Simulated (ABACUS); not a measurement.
# Electronic-structure run of RuSi (part 1 of 2)

The run: band-structure run of RuSi (P2₁3, 8 atoms in the cell). Method and program: Kohn-Sham DFT of a periodic cell, PBEsol, GBRV ultrasoft 1.5 PBEsol, no spin polarisation (ABACUS 3.10.1).

The structure derives from a Materials Project entry. It belongs to a series of runs on one base structure; here: bands on the converged density.

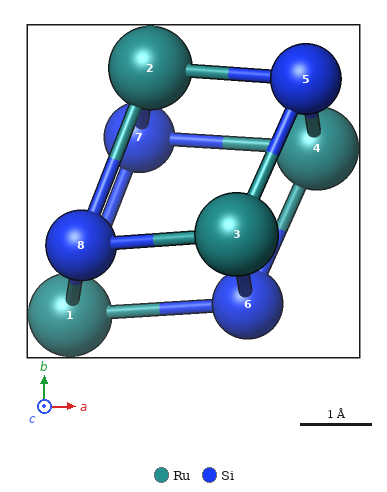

Figure 1. The structure (ball-and-stick view of the cell of the calculation, along the c axis; atoms are numbered from 1 in the order of the input).

**Summary**

| quantity | value |
| --- | --- |
| outcome | converged |
| space group (tolerance 0.01 Å) | P2₁3 (198) |
| electrons treated | 80 |
| Fermi energy of the self-consistent step | 18.226 eV |
| gap on the band path | 0.24 eV |
| hardware | 4 threads of Intel Xeon @ 2.50GHz (Skylake/Cascade Lake), 32 GiB of memory available, shared host |
| wall time | 28 s (CPU time 1.9 min) |
| peak memory | 1.3 GiB |

**Input file**
```
INPUT_PARAMETERS
suffix              SiRu
calculation         nscf
basis_type          pw
pseudo_dir          ./
symmetry            -1
dft_functional      pbesol
ecutwfc             40.0
pseudo_rcut         10
nspin               1
nbands              54
ks_solver           dav
smearing_method     fd
smearing_sigma      0.00367493
scf_thr             1e-08
scf_nmax            100
mixing_type         broyden
mixing_beta         0.7
ecutrho             320.0
init_chg            file
pw_diag_thr         1e-07
out_band            1
kpar                4
```

**File STRU**
```
ATOMIC_SPECIES
Ru 101.0700 ru_pbesol_v1.2.uspp.F.UPF
Si 28.0850 si_pbesol_v1.uspp.F.UPF

LATTICE_CONSTANT
1.8897261246

LATTICE_VECTORS
4.7085953800 0.0000000000 0.0000000000
0.0000000000 4.7085953800 0.0000000000
0.0000000000 0.0000000000 4.7085953800

ATOMIC_POSITIONS
Direct

Ru
0.0
4
0.1294055100 0.1294055100 0.1294055100 1 1 1
0.3705944900 0.8705944900 0.6294055100 1 1 1
0.6294055100 0.3705944900 0.8705944900 1 1 1
0.8705944900 0.6294055100 0.3705944900 1 1 1

Si
0.0
4
0.8375777300 0.8375777300 0.8375777300 1 1 1
0.6624222700 0.1624222700 0.3375777300 1 1 1
0.3375777300 0.6624222700 0.1624222700 1 1 1
0.1624222700 0.3375777300 0.6624222700 1 1 1
```

**File KPT**
```
K_POINTS
8
Line
0.00000000 0.00000000 0.00000000 6 // G
0.00000000 0.50000000 0.00000000 6 // X
0.50000000 0.50000000 0.00000000 6 // M
0.00000000 0.00000000 0.00000000 6 // G
0.50000000 0.50000000 0.50000000 6 // R
0.00000000 0.50000000 0.00000000 1 // X
0.50000000 0.50000000 0.00000000 6 // M
0.50000000 0.50000000 0.50000000 1 // R
```

Command:
```bash
OMP_NUM_THREADS=1 mpirun -np 4 abacus > log
```

**The program's output**
```
ABACUS v3.10.1

               Atomic-orbital Based Ab-initio Computation at UStc

 ------------------------------------------------------------------------------------

 READING GENERAL INFORMATION
                           global_out_dir = OUT.SiRu/
                           global_in_card = INPUT
                               pseudo_dir = ./
                              orbital_dir =
                                    DSIZE = 4
                                    GSIZE = 1

 READING UNITCELL INFORMATION
                                    ntype = 2
                  lattice constant (Bohr) = 1.88973
              lattice constant (Angstrom) = 1

 READING ATOM TYPE 1
                               atom label = Ru
                      L=0, number of zeta = 1
                      L=1, number of zeta = 1
                      L=2, number of zeta = 1
             number of atom for this type = 4

 READING ATOM TYPE 2
                               atom label = Si
                      L=0, number of zeta = 1
                      L=1, number of zeta = 1
                      L=2, number of zeta = 1
             number of atom for this type = 4

                        TOTAL ATOM NUMBER = 8
DIRECT COORDINATES
    atom                   x                   y                   z     mag                  vx                  vy                  vz
taud_Ru1            0.1294055100        0.1294055100        0.1294055100  0.0000        0.0000000000        0.0000000000        0.0000000000
taud_Ru2            0.3705944900        0.8705944900        0.6294055100  0.0000        0.0000000000        0.0000000000        0.0000000000
taud_Ru3            0.6294055100        0.3705944900        0.8705944900  0.0000        0.0000000000        0.0000000000        0.0000000000
taud_Ru4            0.8705944900        0.6294055100        0.3705944900  0.0000        0.0000000000        0.0000000000        0.0000000000
taud_Si1            0.8375777300        0.8375777300        0.8375777300  0.0000        0.0000000000        0.0000000000        0.0000000000
taud_Si2            0.6624222700        0.1624222700        0.3375777300  0.0000        0.0000000000        0.0000000000        0.0000000000
taud_Si3            0.3375777300        0.6624222700        0.1624222700  0.0000        0.0000000000        0.0000000000        0.0000000000
taud_Si4            0.1624222700        0.3375777300        0.6624222700  0.0000        0.0000000000        0.0000000000        0.0000000000

                          Volume (Bohr^3) = 704.483
                             Volume (A^3) = 104.394

 Lattice vectors: (Cartesian coordinate: in unit of a_0)
              +4.7086                  +0                  +0
                   +0             +4.7086                  +0
                   +0                  +0             +4.7086
 Reciprocal vectors: (Cartesian coordinate: in unit of 2 pi/a_0)
            +0.212378                  -0                  +0
                   -0           +0.212378                  -0
                   +0                  -0           +0.212378
 The esolver type has been set to : ksdft_pw

                PAO radial cut off (Bohr) = 10

 Read in pseudopotential file is ru_pbesol_v1.2.uspp.F.UPF
                     pseudopotential type = US
          exchange-correlation functional = PBEsol
                 nonlocal core correction = 1
                        valence electrons = 16
                                     lmax = 2
                           number of zeta = 5
                     number of projectors = 6
                           L of projector = 0
                           L of projector = 0
                           L of projector = 1
                           L of projector = 1
                           L of projector = 2
                           L of projector = 2
 XC functional updated to : pbesol
          exchange-correlation functional = PBESOL
                PAO radial cut off (Bohr) = 10

 Read in pseudopotential file is si_pbesol_v1.uspp.F.UPF
                     pseudopotential type = US
          exchange-correlation functional = PBEsol
                 nonlocal core correction = 1
                        valence electrons = 4
                                     lmax = 2
                           number of zeta = 2
                     number of projectors = 6
                           L of projector = 0
                           L of projector = 0
                           L of projector = 1
                           L of projector = 1
                           L of projector = 2
                           L of projector = 2
 XC functional updated to : pbesol
          exchange-correlation functional = PBESOL
     initial pseudo atomic orbital number = 68

 SETUP THE ELECTRONS NUMBER
            electron number of element Ru = 16
      total electron number of element Ru = 64
            electron number of element Si = 4
      total electron number of element Si = 16
            AUTOSET number of electrons:  = 80
                           occupied bands = 40
                                   NBANDS = 54
                                   NLOCAL = 72

%%%%%%%%%%%%%%%%%%%%%%%%%%%%%%%%%%%%%%%%%%%%%%%%%%%%%%%%%%%%%%%%%%%%%%%%%%%%%%%%%%%%%%%%%%%%%%%%%%%%%%%%%%
 Warning: the number of valence electrons in pseudopotential > 8 for Ru: [Kr] 4d7 5s1
 Pseudopotentials with additional electrons can yield (more) accurate outcomes, but may be less efficient.
 If you're confident that your chosen pseudopotential is appropriate, you can safely ignore this warning.
%%%%%%%%%%%%%%%%%%%%%%%%%%%%%%%%%%%%%%%%%%%%%%%%%%%%%%%%%%%%%%%%%%%%%%%%%%%%%%%%%%%%%%%%%%%%%%%%%%%%%%%%%%

 SETUP THE PLANE WAVE BASIS
 energy cutoff for charge/potential (unit:Ry) = 160
            fft grid for charge/potential = [ 36, 36, 36 ]
                        fft grid division = [ 1, 1, 1 ]
        big fft grid for charge/potential = [ 54, 54, 54 ]
                                     nbxx = 157464
                                     nrxx = 46656

 SETUP PLANE WAVES FOR CHARGE/POTENTIAL
                    number of plane waves = 23871
                         number of sticks = 1005

 PARALLEL PW FOR CHARGE/POTENTIAL
     PROC   COLUMNS(POT)             PW
        1           1005          23871
 --------------- sum -------------------
        1           1005          23871
                            number of |g| = 269
                                  max |g| = 14.4334
                                  min |g| = 0

 energy cutoff for dense charge/potential (unit:Ry) = 320
      fft grid for dense charge/potential = [ 54, 54, 54 ]
                                     nrxx = 157464

 SETUP PLANE WAVES FOR dense CHARGE/POTENTIAL
                    number of plane waves = 68051
                         number of sticks = 2025

 PARALLEL PW FOR dense CHARGE/POTENTIAL
     PROC   COLUMNS(POT)             PW
        1           2025          68051
 --------------- sum -------------------
        1           2025          68051
                            number of |g| = 536
                                  max |g| = 28.9118
                                  min |g| = 0

----------- Double Check Mixing Parameters Begin ------------
mixing_type: broyden
mixing_beta: 0.7
mixing_gg0: 1
mixing_gg0_min: 0.1
mixing_ndim: 8
----------- Double Check Mixing Parameters End ------------

 SETUP K-POINTS
                                    nspin = 1
                                   nkstot = 38
K-POINTS DIRECT COORDINATES
 KPOINTS    DIRECT_X    DIRECT_Y    DIRECT_Z  WEIGHT
       1  0.00000000  0.00000000  0.00000000  1.0000
       2  0.00000000  0.08333333  0.00000000  1.0000
       3  0.00000000  0.16666667  0.00000000  1.0000
       4  0.00000000  0.25000000  0.00000000  1.0000
       5  0.00000000  0.33333333  0.00000000  1.0000
       6  0.00000000  0.41666667  0.00000000  1.0000
       7  0.00000000  0.50000000  0.00000000  1.0000
       8  0.08333333  0.50000000  0.00000000  1.0000
       9  0.16666667  0.50000000  0.00000000  1.0000
      10  0.25000000  0.50000000  0.00000000  1.0000
      11  0.33333333  0.50000000  0.00000000  1.0000
      12  0.41666667  0.50000000  0.00000000  1.0000
      13  0.50000000  0.50000000  0.00000000  1.0000
      14  0.41666667  0.41666667  0.00000000  1.0000
      15  0.33333333  0.33333333  0.00000000  1.0000
      16  0.25000000  0.25000000  0.00000000  1.0000
      17  0.16666667  0.16666667  0.00000000  1.0000
      18  0.08333333  0.08333333  0.00000000  1.0000
      19  0.00000000  0.00000000  0.00000000  1.0000
      20  0.08333333  0.08333333  0.08333333  1.0000
      21  0.16666667  0.16666667  0.16666667  1.0000
      22  0.25000000  0.25000000  0.25000000  1.0000
      23  0.33333333  0.33333333  0.33333333  1.0000
      24  0.41666667  0.41666667  0.41666667  1.0000
      25  0.50000000  0.50000000  0.50000000  1.0000
      26  0.41666667  0.50000000  0.41666667  1.0000
      27  0.33333333  0.50000000  0.33333333  1.0000
      28  0.25000000  0.50000000  0.25000000  1.0000
      29  0.16666667  0.50000000  0.16666667  1.0000
      30  0.08333333  0.50000000  0.08333333  1.0000
[... 8 further k points ...]

           k-point number in this process = 10
       minimum distributed K point number = 9

[... K-POINTS CARTESIAN COORDINATES: 10 rows ...]

[... K-POINTS DIRECT COORDINATES: 10 rows ...]

 SETUP PLANE WAVES FOR WAVE FUNCTIONS
     energy cutoff for wavefunc (unit:Ry) = 40
              fft grid for wave functions = [ 36, 36, 36 ]
                    number of plane waves = 3695
                         number of sticks = 293

 PARALLEL PW FOR WAVE FUNCTIONS
     PROC   COLUMNS(POT)             PW
        1            293           3695
 --------------- sum -------------------
        1            293           3695

 SETUP NONLOCAL PSEUDOPOTENTIALS IN PLANE WAVE BASIS
 Ru non-local projectors:
 projector 1 L=0
 projector 2 L=0
 projector 3 L=1
 projector 4 L=1
 projector 5 L=2
 projector 6 L=2
 Si non-local projectors:
 projector 1 L=0
 projector 2 L=0
 projector 3 L=1
 projector 4 L=1
 projector 5 L=2
 projector 6 L=2
      TOTAL NUMBER OF NONLOCAL PROJECTORS = 144

 Init Non-Local PseudoPotential table :
 Init Non-Local-Pseudopotential done.

                                     npwx = 3018

 Make real space PAO into reciprocal space.
       max mesh points in Pseudopotential = 787
     dq(describe PAO in reciprocal space) = 0.01
                                    max q = 763

 number of pseudo atomic orbitals for Ru is 5
WARNING: norm of atomic wavefunction # 4 of atomic type Ru is 0.999993, renormalized
WARNING: norm of atomic wavefunction # 5 of atomic type Ru is 0.999669, renormalized

 number of pseudo atomic orbitals for Si is 2
WARNING: norm of atomic wavefunction # 2 of atomic type Si is 0.999839, renormalized

 -------------------------------------------
 NONSELF-CONSISTENT
 -------------------------------------------
                                 init_chg = file
 try to read charge from file
 Read in the charge density: OUT.SiRu//SiRu-CHARGE-DENSITY.restart

 PW ALGORITHM --------------- ION=   1  ELEC=   1--------------------------------

 k(1/38) Iter steps (avg)=16 threshold=1e-07

 k(2/38) Iter steps (avg)=19 threshold=1e-07

 k(3/38) Iter steps (avg)=14 threshold=1e-07
 k(4/38) Iter steps (avg)=14 threshold=1e-07

 k(5/38) Iter steps (avg)=15 threshold=1e-07
 k(6/38) Iter steps (avg)=17 threshold=1e-07
 k(7/38) Iter steps (avg)=14 threshold=1e-07
 k(8/38) Iter steps (avg)=15 threshold=1e-07
 k(9/38) Iter steps (avg)=15 threshold=1e-07
 k(10/38) Iter steps (avg)=14 threshold=1e-07
[... levels at 10 k points of this process ...]

 Density error is 0.00000000000
                          Error Threshold = 1.00000000000e-07
----------------------------------------------------------
     Energy           Rydberg                 eV
----------------------------------------------------------
 E_KohnSham     -815.6348938074      -11097.2820434054
 E_KS(sigma->0) -815.6346073186      -11097.2781455251
 E_Harris       -815.6348938074      -11097.2820434054
 E_band         -26.2729662216       -357.4620439749
 E_one_elec     -255.0362820362      -3469.9466324267
 E_Hartree      176.4634710697       2400.9086954066
 E_xc           -121.1336991261      -1648.1085279321
 E_Ewald        -615.9278107373      -8380.1277826926
 E_entropy(-TS) -0.0005729776        -0.0077957606
 E_descf        0.0000000000         0.0000000000
 E_exx          0.0000000000         0.0000000000
 E_Fermi        1.3404858058         18.2382450469
----------------------------------------------------------

 charge density convergence is achieved
 final etot is -11097.282043 eV
 EFERMI = 18.238245047 eV
```
